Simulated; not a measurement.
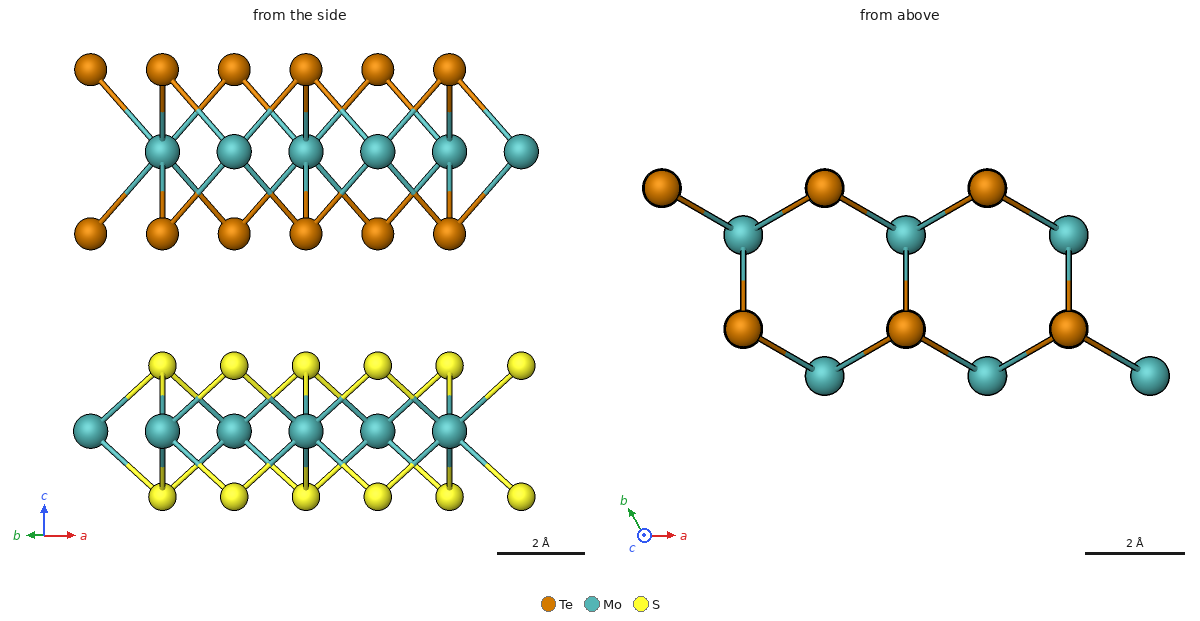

A ball-and-stick picture of a periodic slab, seen from the side and from above. The surface normal points up in side views; the vacuum is left out. 3×2 cells are drawn in the plane, with atoms at the edges repeated.

The cell holds 2 Te, 2 Mo, 2 S.

Q: Are the two faces alike, and what ends them?

A: The top face ends in Te, the bottom face in S. The faces differ, so the slab can carry a dipole.

Q: How far does the slab extend along the normal?

A: About 10 Å from the lowest to the highest atom.

Q: What is the order of the atomic planes, starting from the top?

A: Six planes: Te / Mo / Te / S / Mo / S.

The model was built from a structure based on an entry of the Materials Project. A relaxation with the program, DFT PBE+D3(BJ), scalar-relativistic, plane waves, PAW gave the geometry drawn.

The PBE+D3(BJ) cell relaxation behind this (6 atoms in its input) took 26 s of wall time on 2 threads of Intel Xeon Platinum 8488C (Sapphire Rapids), with a peak memory of 0.72 GiB. The host was shared, so the time is rough. The program was a development build.
